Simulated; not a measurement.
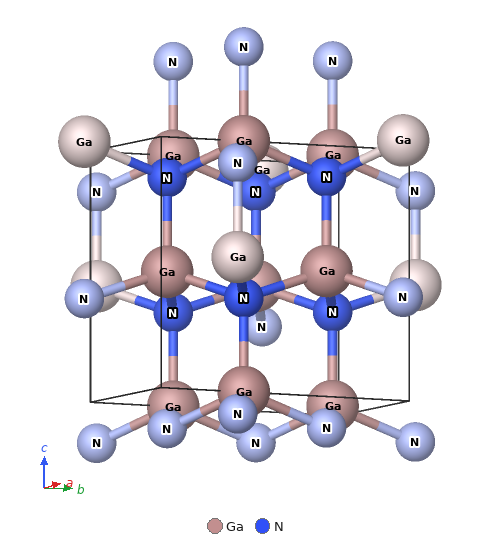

Crystal structure, ball-and-stick style, seen from a general direction. The lines enclose the conventional unit cell; boundary atoms appear with their images. The first bonded neighbours in the surrounding cells are also shown, in fainter colours.

GaN, space group Cmc2_1 (No. 36), a = 3.18 Å, b = 5.70 Å, c = 5.17 Å, α = 90.00°, β = 90.00°, γ = 90.00°.

Electronic-structure method: unnamed code, DFT PBE, scalar-relativistic, plane waves, PAW. Parameters: a basis cut at 420 eV, k-points about 0.20 Å⁻¹ apart, Gaussian smearing of 0.05 eV, no spin polarisation.

**Metal or not?**

A semiconductor at this level, with a gap of 1.68 eV on the k-mesh (the true edges may lie between mesh points, so the gap can be somewhat smaller).

**How far is the cell from zero pressure?**

The computed pressure is 1.1 GPa (compressed: it would expand). The stress isn't hydrostatic: its largest component is 6.4 GPa in size.

The initial geometry was a structure as deposited in the Crystallography Open Database. The cell was then strained or its atoms displaced on purpose. A calculation with the program used it as input.

Timing: the PBE single point behind this (4 atoms in its input) took 7 s (wall time) on one thread (processor not recorded). Launch command: `dft run input.yaml --threads 1 --pin off --max-ram 1228MiB --backend cpu --events-out ev --progress --plain --runs-dir out`. The program was a development build.
